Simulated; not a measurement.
Consider Li3Hg.

The calculation's input:

```
crystal:
  lattice:
    - [0.0, 3.2805, 3.2805]
    - [3.2805, 0.0, 3.2805]
    - [3.2805, 3.2805, 0.0]
  atoms:
    - { symbol: Li, position: [0.25, 0.25, 0.25] }
    - { symbol: Li, position: [0.75, 0.75, 0.75] }
    - { symbol: Li, position: [0.5, 0.5, 0.5] }
    - { symbol: Hg, position: [0.0, 0.0, 0.0] }
kpoints:
  mp_grid: { grid: [10, 10, 10] }
  band_path:
    path:
      - [0.0, 0.0, 0.0]
      - [0.5, 0.0, 0.5]
      - [0.625, 0.25, 0.625]
      - [0.375, 0.375, 0.75]
      - [0.0, 0.0, 0.0]
      - [0.5, 0.5, 0.5]
      - [0.5, 0.25, 0.75]
      - [0.5, 0.0, 0.5]
    npoints: 14
scf:
  occupations: { method: fermi_dirac, width: 0.08 }
hamiltonian:
  xc: pbe
  pseudopotentials: { kind: paw }
output:
  forces: true
  stress: true
  eigenvalues: true
  efg: { contact_densities: true }
  populations: true
  bader: true
  dos: { projected: true, de: 0.2, e_range: [-14, 8] }
  write_density: true
  write_potential: true
  elf: true
  volumetric_format: npy
```

Command:

```sh
dft run input.yaml --threads 1 --pin off --max-ram 4096MiB --backend cpu --events-out ev --progress --plain --runs-dir out
```

Below, planes, directions and counts refer to the conventional cell (a = 6.56 Å, b = 6.56 Å, c = 6.56 Å, α = 90.00°, β = 90.00°, γ = 90.00°).

Space group Fm-3m; computed without spin polarisation.

These are results of DFT, PBE, PAW with the program's default frozen-core files, scalar-relativistic, not measurements.

### What can the converged valence pseudo-density and electron localisation function tell about the bonding?

Li–Li (2.84 Å): ρ at the midpoint is about 0.06 e/Å³; the ELF is about 0.30 at the midpoint; no shared electron pair shows on this line.
Li–Hg (2.84 Å): the density is about 0.19 e/Å³ at the midpoint; the ELF is about 0.35 at the midpoint.

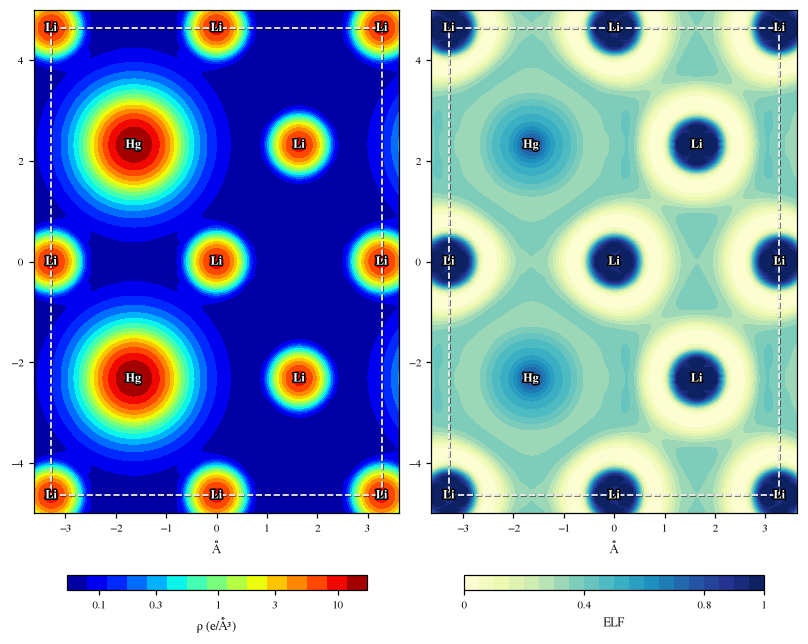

Computed valence pseudo-density and electron localisation function on the (011) plane of the conventional cell, in this order. 

In a PAW calculation such maps are meaningful between the atoms, not at the nuclei.

The run behind this (4 atoms in its input) took 29 s on one thread of Arm Neoverse V1, with a peak memory of 0.41 GiB. The host was shared, and the program was a development build.
